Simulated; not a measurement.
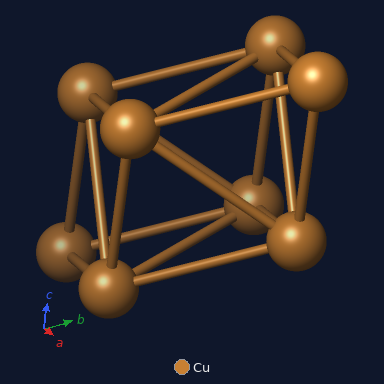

System: Cu, space group Fm-3m (No. 225). The picture shows the cell.

The given structure:
```yaml
crystal:
  lattice:
    - [0.00000, 1.80750, 1.80750]
    - [1.80750, 0.00000, 1.80750]
    - [1.80750, 1.80750, 0.00000]
  atoms:
    - { symbol: Cu, position: [0.00000, 0.00000, 0.00000] }
```

Calculation: biaxial strain in the xy plane and strain along z of a crystal, fractional coordinates fixed, by plane-wave density functional theory with PAW datasets, free energies less that of the undisturbed cell. Level: PBEsol, no spin polarisation.

```csv
setting,value
wave cutoff,420 eV
k mesh,22×22×22
occupations,Gaussian
smearing width,0.15 eV
k shift,"(0, 0, 0) (mesh steps)"
start,as given
```

Describe the result: the map of the energy change over strain zz and strain xx = yy. The grid: strain zz −0.05, −0.025, 0, 0.025, 0.05 ; strain xx = yy −0.05, −0.025, 0, 0.025, 0.05.

At the origin a neighbouring grid point lies 9 meV/atom lower, so the given structure isn't at the minimum of this landscape. The energy change is least, −9 meV/atom, at strain zz of 0 and strain xx = yy of −0.025, and largest, 166 meV/atom, at strain zz of 0.05 and strain xx = yy of 0.05. Near the origin the softest direction lies along strain zz, turned by about 25° so that strain xx = yy takes the opposite sign; the curvature across the valley is 11.6 times that along it.

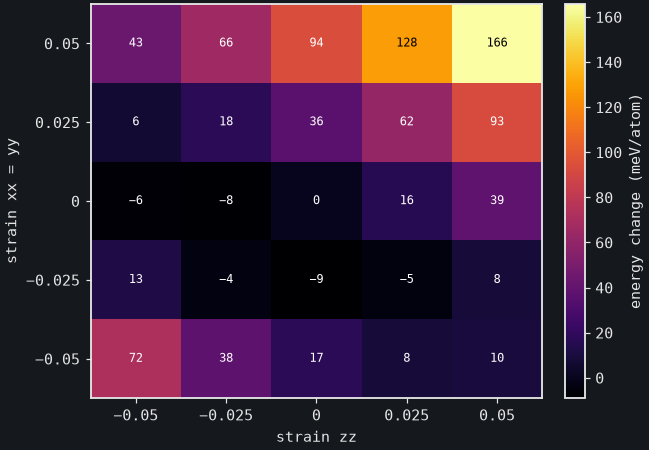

Caveats: reference crystal is not relaxed.

Time and hardware: 24 of the runs behind this (PBEsol single point) needed 3.2 to 11 s of wall time each (median 8.3 s), on one thread of Arm Neoverse V1 or Arm Neoverse V2. Launch command: `dft run input.yaml --threads 1 --pin off --max-ram 2560MiB --backend cpu --events-out ev --progress --plain --runs-dir out`. The hosts were shared, so the times are rough. The program was a development build.
